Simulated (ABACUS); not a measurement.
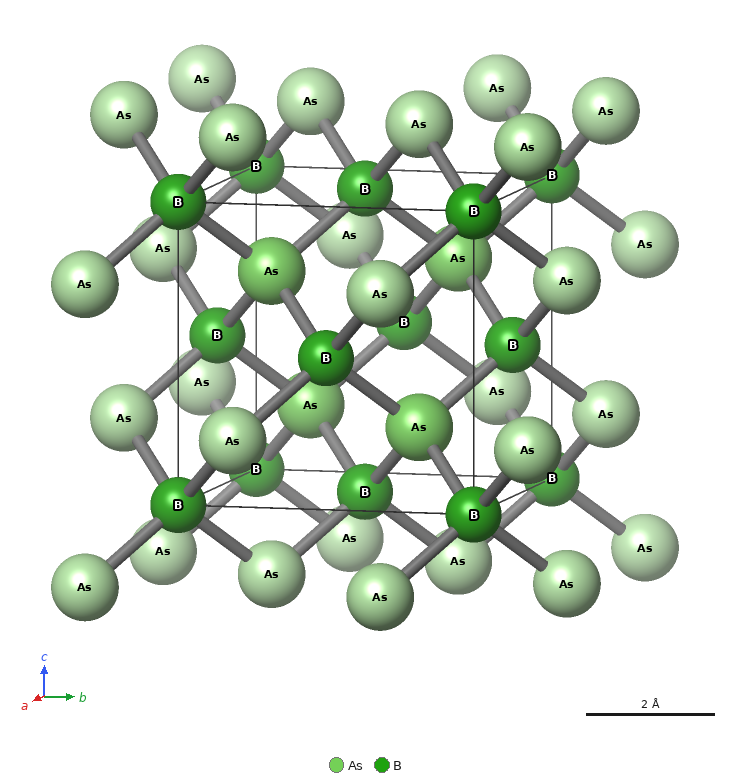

*The structure as given in the input (ball-and-stick view of the cell 4 times as large as that of the calculation, set on its symmetry axes, seen slightly off an axis; neighbours outside the cell are drawn fainter).*

Near neighbours in the crystal (not all of them lie inside the picture): As has 4 B at 2.07 Å; B has 4 As at 2.07 Å.

**Run report: BAs, band-structure run**

The run: band-structure run of BAs (2 atoms in the cell). Method and program: Kohn-Sham DFT of a periodic cell, LDA, GBRV ultrasoft 1.5 LDA, no spin polarisation (ABACUS 3.10.1).

The structure derives from an entry of the Crystallography Open Database. It belongs to a series of runs on one base structure; here: bands on the converged density.

## Input file
```
INPUT_PARAMETERS
suffix              BAs
calculation         nscf
basis_type          pw
pseudo_dir          ./
symmetry            -1
dft_functional      pz
ecutwfc             40.0
pseudo_rcut         10
nspin               1
nbands              14
ks_solver           dav
smearing_method     fd
smearing_sigma      0.00367493
scf_thr             1e-08
scf_nmax            100
mixing_type         broyden
mixing_beta         0.7
ecutrho             320.0
init_chg            file
pw_diag_thr         1e-07
out_band            1
kpar                4
```

## File STRU
```
ATOMIC_SPECIES
As 74.9216 as_lda_v1.uspp.F.UPF
B 10.8100 b_lda_v1.4.uspp.F.UPF

LATTICE_CONSTANT
1.8897261246

LATTICE_VECTORS
0.0000000000 2.3885000000 2.3885000000
2.3885000000 0.0000000000 2.3885000000
2.3885000000 2.3885000000 0.0000000000

ATOMIC_POSITIONS
Direct

As
0.0
1
0.7500000000 0.7500000000 0.7500000000 1 1 1

B
0.0
1
0.0000000000 0.0000000000 0.0000000000 1 1 1
```

## File KPT
```
K_POINTS
12
Line
0.00000000 0.00000000 0.00000000 10 // G
0.50000000 0.00000000 0.50000000 10 // X
0.50000000 0.25000000 0.75000000 10 // W
0.37500000 0.37500000 0.75000000 10 // K
0.00000000 0.00000000 0.00000000 10 // G
0.50000000 0.50000000 0.50000000 10 // L
0.62500000 0.25000000 0.62500000 10 // U
0.50000000 0.25000000 0.75000000 10 // W
0.50000000 0.50000000 0.50000000 10 // L
0.37500000 0.37500000 0.75000000 1 // K
0.62500000 0.25000000 0.62500000 10 // U
0.50000000 0.00000000 0.50000000 1 // X
```

Run as:
```bash
OMP_NUM_THREADS=1 mpirun -np 4 abacus > log
```

## Log
```
ABACUS v3.10.1

               Atomic-orbital Based Ab-initio Computation at UStc

 ------------------------------------------------------------------------------------

 READING GENERAL INFORMATION
                           global_out_dir = OUT.BAs/
                           global_in_card = INPUT
                               pseudo_dir = ./
                              orbital_dir =
                                    DSIZE = 4
                                    GSIZE = 1

 READING UNITCELL INFORMATION
                                    ntype = 2
                  lattice constant (Bohr) = 1.88973
              lattice constant (Angstrom) = 1

 READING ATOM TYPE 1
                               atom label = As
                      L=0, number of zeta = 1
                      L=1, number of zeta = 1
                      L=2, number of zeta = 1
             number of atom for this type = 1

 READING ATOM TYPE 2
                               atom label = B
                      L=0, number of zeta = 1
                      L=1, number of zeta = 1
                      L=2, number of zeta = 1
             number of atom for this type = 1

                        TOTAL ATOM NUMBER = 2
DIRECT COORDINATES
    atom                   x                   y                   z     mag                  vx                  vy                  vz
taud_As1            0.7500000000        0.7500000000        0.7500000000  0.0000        0.0000000000        0.0000000000        0.0000000000
taud_B1            0.0000000000        0.0000000000        0.0000000000  0.0000        0.0000000000        0.0000000000        0.0000000000

                          Volume (Bohr^3) = 183.909
                             Volume (A^3) = 27.2524

 Lattice vectors: (Cartesian coordinate: in unit of a_0)
                   +0             +2.3885             +2.3885
              +2.3885                  +0             +2.3885
              +2.3885             +2.3885                  +0
 Reciprocal vectors: (Cartesian coordinate: in unit of 2 pi/a_0)
            -0.209336           +0.209336           +0.209336
            +0.209336           -0.209336           +0.209336
            +0.209336           +0.209336           -0.209336
 The esolver type has been set to : ksdft_pw

                PAO radial cut off (Bohr) = 10

 Read in pseudopotential file is as_lda_v1.uspp.F.UPF
                     pseudopotential type = US
          exchange-correlation functional = PZ
                 nonlocal core correction = 1
                        valence electrons = 5
                                     lmax = 2
                           number of zeta = 2
                     number of projectors = 6
                           L of projector = 0
                           L of projector = 0
                           L of projector = 1
                           L of projector = 1
                           L of projector = 2
                           L of projector = 2
                PAO radial cut off (Bohr) = 10

 Read in pseudopotential file is b_lda_v1.4.uspp.F.UPF
                     pseudopotential type = US
          exchange-correlation functional = PZ
                 nonlocal core correction = 1
                        valence electrons = 3
                                     lmax = 1
                           number of zeta = 2
                     number of projectors = 4
                           L of projector = 0
                           L of projector = 0
                           L of projector = 1
                           L of projector = 1
     initial pseudo atomic orbital number = 8

 SETUP THE ELECTRONS NUMBER
            electron number of element As = 5
      total electron number of element As = 5
             electron number of element B = 3
       total electron number of element B = 3
            AUTOSET number of electrons:  = 8
                           occupied bands = 4
                                   NBANDS = 14
                                   NLOCAL = 18

 SETUP THE PLANE WAVE BASIS
 energy cutoff for charge/potential (unit:Ry) = 160
            fft grid for charge/potential = [ 25, 25, 25 ]
                        fft grid division = [ 1, 1, 1 ]
        big fft grid for charge/potential = [ 40, 40, 40 ]
                                     nbxx = 64000
                                     nrxx = 15625

 SETUP PLANE WAVES FOR CHARGE/POTENTIAL
                    number of plane waves = 6231
                         number of sticks = 439

 PARALLEL PW FOR CHARGE/POTENTIAL
     PROC   COLUMNS(POT)             PW
        1            439           6231
 --------------- sum -------------------
        1            439           6231
                            number of |g| = 112
                                  max |g| = 14.3735
                                  min |g| = 0

 energy cutoff for dense charge/potential (unit:Ry) = 320
      fft grid for dense charge/potential = [ 40, 40, 40 ]
                                     nrxx = 64000

 SETUP PLANE WAVES FOR dense CHARGE/POTENTIAL
                    number of plane waves = 17933
                         number of sticks = 913

 PARALLEL PW FOR dense CHARGE/POTENTIAL
     PROC   COLUMNS(POT)             PW
        1            913          17933
 --------------- sum -------------------
        1            913          17933
                            number of |g| = 223
                                  max |g| = 28.9223
                                  min |g| = 0

----------- Double Check Mixing Parameters Begin ------------
mixing_type: broyden
mixing_beta: 0.7
mixing_gg0: 1
mixing_gg0_min: 0.1
mixing_ndim: 8
----------- Double Check Mixing Parameters End ------------

 SETUP K-POINTS
                                    nspin = 1
                                   nkstot = 102
K-POINTS DIRECT COORDINATES
 KPOINTS    DIRECT_X    DIRECT_Y    DIRECT_Z  WEIGHT
       1  0.00000000  0.00000000  0.00000000  1.0000
       2  0.05000000  0.00000000  0.05000000  1.0000
       3  0.10000000  0.00000000  0.10000000  1.0000
       4  0.15000000  0.00000000  0.15000000  1.0000
       5  0.20000000  0.00000000  0.20000000  1.0000
       6  0.25000000  0.00000000  0.25000000  1.0000
       7  0.30000000  0.00000000  0.30000000  1.0000
       8  0.35000000  0.00000000  0.35000000  1.0000
       9  0.40000000  0.00000000  0.40000000  1.0000
      10  0.45000000  0.00000000  0.45000000  1.0000
      11  0.50000000  0.00000000  0.50000000  1.0000
      12  0.50000000  0.02500000  0.52500000  1.0000
      13  0.50000000  0.05000000  0.55000000  1.0000
      14  0.50000000  0.07500000  0.57500000  1.0000
      15  0.50000000  0.10000000  0.60000000  1.0000
      16  0.50000000  0.12500000  0.62500000  1.0000
      17  0.50000000  0.15000000  0.65000000  1.0000
      18  0.50000000  0.17500000  0.67500000  1.0000
      19  0.50000000  0.20000000  0.70000000  1.0000
      20  0.50000000  0.22500000  0.72500000  1.0000
      21  0.50000000  0.25000000  0.75000000  1.0000
      22  0.48750000  0.26250000  0.75000000  1.0000
      23  0.47500000  0.27500000  0.75000000  1.0000
      24  0.46250000  0.28750000  0.75000000  1.0000
      25  0.45000000  0.30000000  0.75000000  1.0000
      26  0.43750000  0.31250000  0.75000000  1.0000
      27  0.42500000  0.32500000  0.75000000  1.0000
      28  0.41250000  0.33750000  0.75000000  1.0000
      29  0.40000000  0.35000000  0.75000000  1.0000
      30  0.38750000  0.36250000  0.75000000  1.0000
[... 72 further k points ...]

           k-point number in this process = 26
       minimum distributed K point number = 25

[... K-POINTS CARTESIAN COORDINATES: 26 rows ...]

[... K-POINTS DIRECT COORDINATES: 26 rows ...]

 SETUP PLANE WAVES FOR WAVE FUNCTIONS
     energy cutoff for wavefunc (unit:Ry) = 40
              fft grid for wave functions = [ 25, 25, 25 ]
                    number of plane waves = 1139
                         number of sticks = 151

 PARALLEL PW FOR WAVE FUNCTIONS
     PROC   COLUMNS(POT)             PW
        1            151           1139
 --------------- sum -------------------
        1            151           1139

 SETUP NONLOCAL PSEUDOPOTENTIALS IN PLANE WAVE BASIS
 As non-local projectors:
 projector 1 L=0
 projector 2 L=0
 projector 3 L=1
 projector 4 L=1
 projector 5 L=2
 projector 6 L=2
 B non-local projectors:
 projector 1 L=0
 projector 2 L=0
 projector 3 L=1
 projector 4 L=1
      TOTAL NUMBER OF NONLOCAL PROJECTORS = 26

 Init Non-Local PseudoPotential table :
 Init Non-Local-Pseudopotential done.

                                     npwx = 817

 Make real space PAO into reciprocal space.
       max mesh points in Pseudopotential = 697
     dq(describe PAO in reciprocal space) = 0.01
                                    max q = 763

 number of pseudo atomic orbitals for As is 2
WARNING: norm of atomic wavefunction # 2 of atomic type As is 0.999965, renormalized

 number of pseudo atomic orbitals for B is 2
WARNING: norm of atomic wavefunction # 1 of atomic type B is 0.999999, renormalized
WARNING: norm of atomic wavefunction # 2 of atomic type B is 0.999884, renormalized

 -------------------------------------------
 NONSELF-CONSISTENT
 -------------------------------------------
                                 init_chg = file
 try to read charge from file
 Read in the charge density: OUT.BAs//BAs-CHARGE-DENSITY.restart

 PW ALGORITHM --------------- ION=   1  ELEC=   1--------------------------------
 k(1/102) Iter steps (avg)=17 threshold=1e-07
 k(2/102) Iter steps (avg)=18 threshold=1e-07
 k(3/102) Iter steps (avg)=17 threshold=1e-07
 k(4/102) Iter steps (avg)=17 threshold=1e-07
 k(5/102) Iter steps (avg)=17 threshold=1e-07
 k(6/102) Iter steps (avg)=23 threshold=1e-07
 k(7/102) Iter steps (avg)=23 threshold=1e-07
 k(8/102) Iter steps (avg)=43 threshold=1e-07
 k(9/102) Iter steps (avg)=43 threshold=1e-07
 k(10/102) Iter steps (avg)=26 threshold=1e-07
 k(11/102) Iter steps (avg)=21 threshold=1e-07
 k(12/102) Iter steps (avg)=23 threshold=1e-07
 k(13/102) Iter steps (avg)=26 threshold=1e-07
 k(14/102) Iter steps (avg)=25 threshold=1e-07
 k(15/102) Iter steps (avg)=25 threshold=1e-07
 k(16/102) Iter steps (avg)=28 threshold=1e-07
 k(17/102) Iter steps (avg)=44 threshold=1e-07
 k(18/102) Iter steps (avg)=39 threshold=1e-07
 k(19/102) Iter steps (avg)=34 threshold=1e-07
 k(20/102) Iter steps (avg)=39 threshold=1e-07
 k(21/102) Iter steps (avg)=31 threshold=1e-07
 k(22/102) Iter steps (avg)=40 threshold=1e-07
 k(23/102) Iter steps (avg)=35 threshold=1e-07
 k(24/102) Iter steps (avg)=30 threshold=1e-07
 k(25/102) Iter steps (avg)=27 threshold=1e-07
 k(26/102) Iter steps (avg)=27 threshold=1e-07
[... levels at 26 k points of this process ...]

 Density error is 0.00000000000
                          Error Threshold = 1.00000000000e-07
----------------------------------------------------------
     Energy           Rydberg                 eV
----------------------------------------------------------
 E_KohnSham     -46.2142159336       -628.7766652993
 E_KS(sigma->0) -46.2142158909       -628.7766647178
 E_Harris       -46.2142159336       -628.7766652993
 E_band         1.0377004198         14.1186385267
 E_one_elec     6.6097518828         89.9302879725
 E_Hartree      1.2469525467         16.9656597701
 E_xc           -34.1375015961       -464.4645371917
 E_Ewald        -19.9334186814       -271.2080746872
 E_entropy(-TS) -0.0000000855        -0.0000011630
 E_descf        0.0000000000         0.0000000000
 E_exx          0.0000000000         0.0000000000
 E_Fermi        0.6587960391         8.9633799520
----------------------------------------------------------

 charge density convergence is achieved
 final etot is -628.77666530 eV
 EFERMI = 8.9633799520 eV

 STATE ENERGY(eV) AND OCCUPATIONS    NSPIN == 1
 1/26 kpoint (Cartesian) = 0.0000 0.0000 0.0000 (749 pws)
       1       -7.02671      0.0196078
       2        8.36873      0.0196077
       3        8.36873      0.0196077
       4        8.36873      0.0196077
       5        11.6355    1.20892e-25
       6        11.6355    1.20892e-25
       7        11.6355    1.20892e-25
       8        13.0885    2.89663e-38
       9        17.8200    2.31401e-79
      10        21.5637        0.00000
      11        21.5637        0.00000
      12        22.8453        0.00000
      13        22.8453        0.00000
      14        22.8453        0.00000

 2/26 kpoint (Cartesian) = 0.0000 0.020934 0.0000 (785 pws)
       1       -6.97203      0.0196078
       2        8.09100      0.0196078
       3        8.11199      0.0196078
       4        8.11199      0.0196078
       5        11.4665    3.55624e-24
       6        11.9522    2.14803e-28
       7        11.9522    2.14803e-28
       8        13.3579    1.32530e-40
       9        18.0447    2.58690e-81
      10        20.4742        0.00000
      11        21.6266        0.00000
      12        22.9656        0.00000
      13        22.9656        0.00000
      14        23.7597        0.00000

 3/26 kpoint (Cartesian) = 0.0000 0.041867 0.0000 (789 pws)
       1       -6.80847      0.0196078
       2        7.38312      0.0196078
       3        7.53555      0.0196078
       4        7.53555      0.0196078
       5        11.1125    4.21944e-21
       6        12.7065    6.02579e-35
       7        12.7065    6.02579e-35
       8        13.8605    5.71218e-45
       9        18.6744    8.78319e-87
      10        19.1009        0.00000
      11        21.8156        0.00000
      12        23.3275        0.00000
      13        23.3275        0.00000
      14        24.7069        0.00000

 4/26 kpoint (Cartesian) = 0.0000 0.062801 0.0000 (797 pws)
       1       -6.53757      0.0196078
       2        6.44435      0.0196078
       3        6.87614      0.0196078
       4        6.87614      0.0196078
       5        10.7103    1.31516e-17
       6        13.6561    3.40282e-43
       7        13.6561    3.40282e-43
       8        14.0943    5.31463e-47
       9        18.2205    7.69456e-83
      10        19.6178        0.00000
      11        22.1306        0.00000
      12        23.9321        0.00000
      13        23.9321        0.00000
      14        25.4458        0.00000

 5/26 kpoint (Cartesian) = 0.0000 0.083735 0.0000 (801 pws)
       1       -6.16226      0.0196078
       2        5.39663      0.0196078
       3        6.23938      0.0196078
       4        6.23938      0.0196078
       5        10.3203    3.20864e-14
       6        13.6896    1.74212e-43
       7        14.6874    3.75172e-52
       8        14.6874    3.75172e-52
       9        18.1667    2.25720e-82
      10        20.7683        0.00000
      11        22.5717        0.00000
      12        24.7778        0.00000
      13        24.7778        0.00000
      14        26.2106        0.00000

 6/26 kpoint (Cartesian) = 0.0000 0.10467 0.0000 (817 pws)
       1       -5.68757      0.0196078
       2        4.30141      0.0196078
       3        5.66899      0.0196078
       4        5.66899      0.0196078
       5        9.98073    2.85668e-11
       6        12.8659    2.48612e-36
       7        15.7469    2.35171e-61
       8        15.7469    2.35171e-61
       9        18.6825    7.46699e-87
      10        22.0237        0.00000
      11        23.1386        0.00000
      12        25.8544        0.00000
      13        25.8544        0.00000
      14        27.1271        0.00000

[... levels at 20 further k points ...]

 --------------------------------------------
 !FINAL_ETOT_IS -628.7766652993153 eV
 --------------------------------------------

 Output bands in file: OUT.BAs/BANDS_1.dat
```

## Results in brief

```csv
quantity,value
outcome,converged
space group (tolerance 0.01 Å),F-43m (216)
electrons treated,8
Fermi energy of the self-consistent step,8.919 eV
gap on the band path,1.12 eV
hardware,"4 threads of Intel Xeon (Sapphire Rapids), 16 GiB of memory available, shared host"
wall time,2.5 s (CPU time 9.6 s)
peak memory,0.48 GiB
```
